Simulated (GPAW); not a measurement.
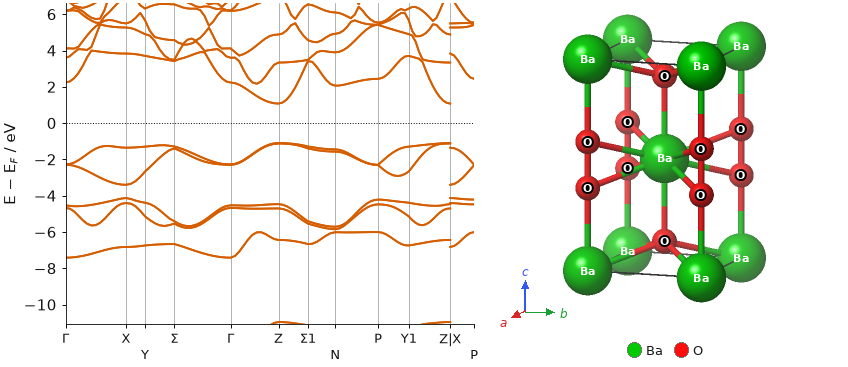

Band structure, beside the structure. Energies are counted from the Fermi level.

Structure: BaO₂, space group I4/mmm, 3 atoms in the primitive cell; a = 3.802 Å, c = 6.779 Å (tetragonal axes).

Computed with GPAW 26.7.0: PBE, GPAW PAW data sets (gpaw-data 1.2.1), spin-orbit coupling, no magnetisation, 7×7×7 k mesh, 800 eV cutoff, Fermi-Dirac smearing of 0.05 eV.

Metal, semiconductor or insulator, and what is the gap?

A semiconductor. The gap along this path is 2.17 eV and direct: both edges lie at Z.

Spin-orbit coupling was added after a scalar SCF, so levels and gaps hold it while energy, forces, pressure and moments don't. This program's spin-orbit splittings come out too wide for heavy elements. LDA, GGA and most meta-GGA functionals understate gaps. The cell is at 4 GPa in this functional. In reduced coordinates of the cell that was run, X is (0, 0, 0.5), Y is (−0.157, 0.157, 0.5), Σ is (−0.329, 0.329, 0.329), Z is (0.5, 0.5, −0.5), Σ1 is (0.329, 0.671, −0.329), N is (0, 0.5, 0), P is (0.25, 0.25, 0.25) and Y1 is (0.5, 0.5, −0.157).

Timing: the PBE band structure behind this (3 atoms in its input) took 2.6 min on one thread of Arm Neoverse V1. The host was shared, so the time is rough.
